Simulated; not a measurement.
**Al: 5 runs along one coordinate**

System: Al (I4/mmm, 1 atom in the cell).
Method: DFT r2SCAN, scalar-relativistic, plane waves, PAW, no spin polarisation.

The 5 runs differ only in the geometry, by a strain of the cell at fixed fractional positions. Against run 3, the strain is εxx = η and εyy = η. The structure derives from a Materials Project entry.

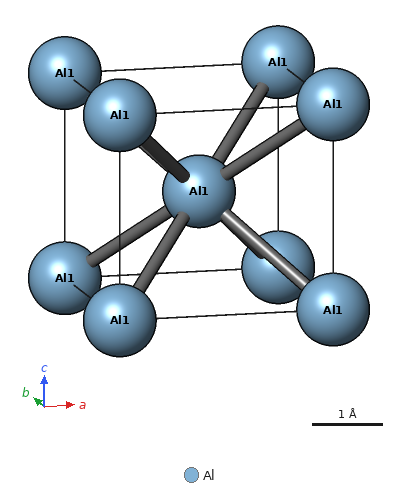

Figure 1. The structure of run 3 (ball-and-stick view of the cell 2 times as large as that of the calculation, set on its symmetry axes, seen slightly off an axis; atoms are numbered from 1 in the order of the input).

**Input of run 3**
```yaml
crystal:
  lattice:
    - [-1.59121869, 1.59121869, 1.5116577555]
    - [1.59121869, -1.59121869, 1.5116577555]
    - [1.59121869, 1.59121869, -1.5116577555]
  atoms:
    - { symbol: Al, position: [0.0, 0.0, 0.0] }
basis:
  ecutwfc: 500
kpoints:
  mp_grid: { grid: [20, 20, 20] }
hamiltonian:
  xc: r2scan
scf:
  occupations: { method: gaussian, width: 0.15 }
output:
  forces: true
  stress: true
  eigenvalues: true
```

Command:
```bash
dft run input.yaml --threads 1 --pin off --max-ram 2560MiB --backend cpu --events-out ev --progress --plain --runs-dir out
```

Run 4 differs from it as follows:
```diff
-    - [-1.59121869, 1.59121869, 1.5116577555]
-    - [1.59121869, -1.59121869, 1.5116577555]
-    - [1.59121869, 1.59121869, -1.5116577555]
+    - [-1.6309991572, 1.6309991572, 1.5116577555]
+    - [1.6309991572, -1.6309991572, 1.5116577555]
+    - [1.6309991572, 1.6309991572, -1.5116577555]
```

**Results, with one run withheld**

| run | strain parameter η (%) | free energy per atom, from the lowest run given (meV) | pressure (GPa) |
| --- | --- | --- | --- |
| 1 | −5.0000 | 123.78 | 18.31 |
| 2 | −2.5000 | 55.38 | 11.15 |
| 3 | 0.0000 | 14.39 | 5.33 |
| 4 | 2.5000 | ? | ? |
| 5 | 5.0000 | 0.00 | −3.08 |

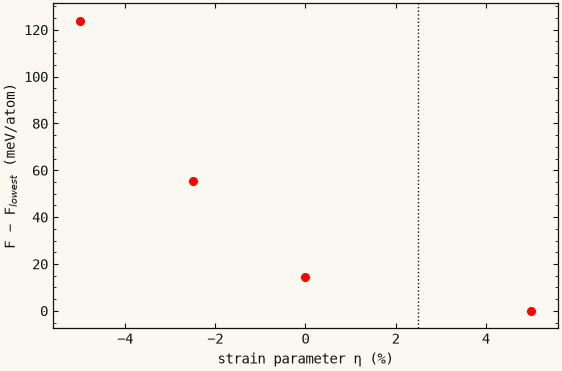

Figure 2. Free energy per atom of the runs given; the dotted line marks run 4.

What should run 4 give?

A quadratic polynomial in the coordinate, fitted to the 4 runs given, misses them by at most 1.06 meV per atom. With x = η + 0.6250, it reads F = 22.047 − 14.733 x + 1.9266 x² (meV per atom). At run 4 it gives −5.18 meV per atom, and the run itself gives −2.78. The fit has its minimum at η = 3.1986 %.

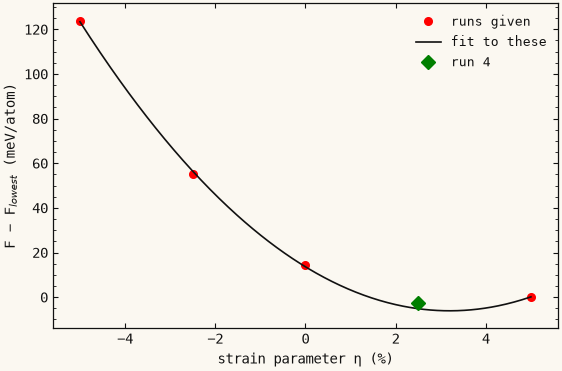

Figure 3. The fit and the withheld run.

**Output, shortened to warnings, some set-up lines, iterations and results (run 4)**
```
Basis set: ecut = 500 eV, 389 PW (Γ), exchange–correlation on 96×96×96 points (64 copies of the dense FFT grid, shifted against one another)
Symmetry: 16 space group operations
k-points: 641 of 8000
Initial density: superposition of atomic densities (neutral atoms: chi_scale 0, normalization atom), corrected by the library's trained network
[...]
SCF iter   1: F=—  HF=-540.299545 eV  |F-HF|=—  |Δ(HF+E_count)|=         —  Δρ=4.05e-3  dr2=2.92e-3  dr2_τ=4.44e-3  ethr=1.77e-3  ⟨swp⟩=4.6  Hψ=33208  notcnv=0
SCF iter   2: F=—  HF=-540.306232 eV  |F-HF|=—  |Δ(HF+E_count)|=   6.69e-3  Δρ=2.77e-3  dr2=1.35e-3  dr2_τ=2.70e-6  ethr=9.73e-5  ⟨swp⟩=2.1  Hψ=9997  notcnv=0  defer=16
SCF iter   3: F=—  HF=-540.306019 eV  |F-HF|=—  |Δ(HF+E_count)|=   2.13e-4  Δρ=1.46e-3  dr2=3.59e-4  dr2_τ=4.71e-7  ethr=4.50e-5  ⟨swp⟩=1.0  Hψ=3593  notcnv=0  defer=16
SCF iter   4: F=—  HF=-540.305972 eV  |F-HF|=—  |Δ(HF+E_count)|=   4.69e-5  Δρ=5.23e-4  dr2=4.53e-5  dr2_τ=3.67e-8  ethr=1.20e-5  ⟨swp⟩=1.0  Hψ=3592  notcnv=0  defer=16
SCF iter   5: F=—  HF=-540.305967 eV  |F-HF|=—  |Δ(HF+E_count)|=   5.05e-6  Δρ=1.06e-4  dr2=1.81e-6  dr2_τ=1.25e-9  ethr=1.51e-6  ⟨swp⟩=1.0  Hψ=3592  notcnv=0  defer=16
SCF iter   6: F=-540.305967 eV  HF=-540.305967 eV  |F-HF|=1.32e-9  |Δ(HF+E_count)|=   1.41e-7  Δρ=1.14e-5  dr2=2.10e-8  dr2_τ=1.59e-11  ethr=3.33e-9  ⟨swp⟩=4.5  Hψ=15421  …
SCF 1 converged in 6 iterations: F = -540.305967 eV  dr2 = 2.10e-8
SCF converged after 6 iterations
Free energy (F): -540.305967 eV
Harris-Foulkes:  -540.305967 eV  (|F-HF|=1.32e-9)
Internal energy: -540.302184 eV  (E = F + TS)
E sigma→0 (E₀):  -540.304076 eV
Entropy (-TS):   -0.003783 eV (-3.783 meV/atom)
Fermi energy:    8.256731 eV
--- Per-component energies (eV) ---
  E_band       = 10.424862
  E_kinetic    = 23.303306
  E_local      = 10.698900  (includes V_loc(G=0)·N_el)
  E_nonlocal   = 9.732028
  E_hartree    = 0.090339
  E_xc         = -36.831053
  E_vxc        = -31.327048  (∫ρ·V_xc dr)
  E_paw        = -473.100317  (= ΣΔE_a)
  E_vpaw       = -3.405567  (= ΣTr[D̂ρ^β])
  E_aug_tail   = -0.000001  (compensation charges beyond the density's cutoff)
  E_vtau       = 1.242553  (kinetic-family band-sum trace: ∫τ·v_τ [+ j·A + Jᵃ·Aᵃ] dr)
  E_ewald      = -74.135279
  E_core_change = -0.060108  (= ΣΔE_core)
  E_smearing   = -0.003783  (= −TS)
  E_closure    = 0.000000  (closes the sum)
  Σ components = -540.305967   (vs F -540.305967, Δ=0.00e0)
--- Forces (eV/Å), atoms counted from 1 ---
  atom   1  Al     0.00000000    -0.00000000    -0.00000000
  max |Σ_I F_I| component: 1.83e-33 eV/Å
--- Stress (GPa, compression-positive) ---
        1.240165      -0.000000      -0.000000
       -0.000000       1.240165       0.000000
       -0.000000      -0.000000      -0.687529
  P = ⅓ Tr σ = 0.5976 GPa (5.976 kbar)
```

Run times: 5 timed runs behind this (r2SCAN single point) took 8.8 to 28 s of wall time each (median 25 s), on one thread of Intel Xeon at 2.5 GHz (Skylake/Cascade Lake). The hosts were shared, and the program was a development build.
